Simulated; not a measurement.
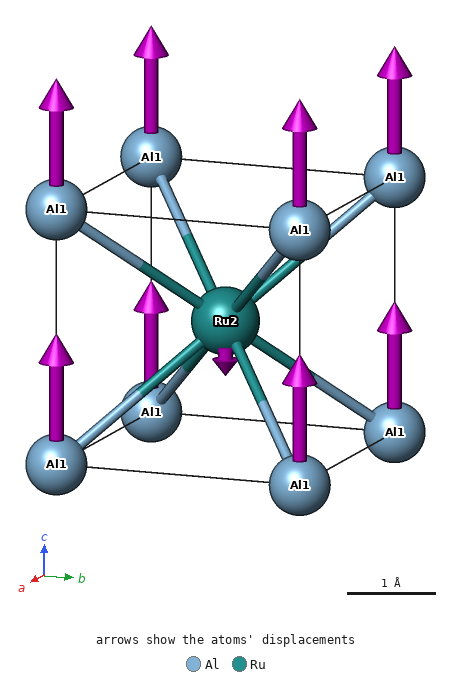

The lowest optical mode of solid AlRu, space group Pm-3m (No. 221), at the zone centre. Displacements are drawn as purple arrows; their common scale and sign are arbitrary. Style: ball-and-stick. Shown: the cell of the calculation, slightly off an axis.

Method: DFT PBEsol, scalar-relativistic, plane waves, PAW.

The input:
```yaml
crystal:
  lattice:
    - [2.9782572985, 0.0, 0.0]
    - [0.0, 2.9782572985, 0.0]
    - [0.0, 0.0, 2.9782572985]
  atoms:
    - { symbol: Al, position: [0.0, 0.0, 0.0] }
    - { symbol: Ru, position: [0.5, 0.5, 0.5] }
basis:
  ecutwfc: 420
kpoints:
  mp_grid: { grid: [14, 14, 14] }
hamiltonian:
  xc: pbesol
scf:
  occupations: { method: fermi_dirac, width: 0.15 }
output:
  eigenvalues: true
phonons:
  method: dfpt
  eigenvectors: true
```

Launched with:
```bash
dft run input.yaml --threads 1 --pin off --max-ram 3072MiB --backend cpu --events-out ev --progress --plain --runs-dir out
```

The frequencies depend somewhat on the k-mesh and the smearing.

Is this crystal at a minimum with respect to the drawn distortion?

Answer. Yes: this softest mode has a real frequency, and so have all others here. That speaks for this wave vector alone: the rest of the zone isn't judged here. This is the T₁u mode (triply degenerate; one member of the set is drawn) at 320 cm⁻¹, the only optical level, infrared-active by symmetry. The Al sublattice moves against the Ru sublattice, along c; the kinetic energy is shared as Al 79 %, Ru 21 %. In this calculation the crystal has no gap, so free carriers would screen its infrared response.

Cost: the PBEsol phonon run behind this took 25 s on one thread of Intel Xeon Platinum 8259CL (Skylake/Cascade Lake), with a peak memory of 0.65 GiB. The host was shared with other jobs. The program was a development build.
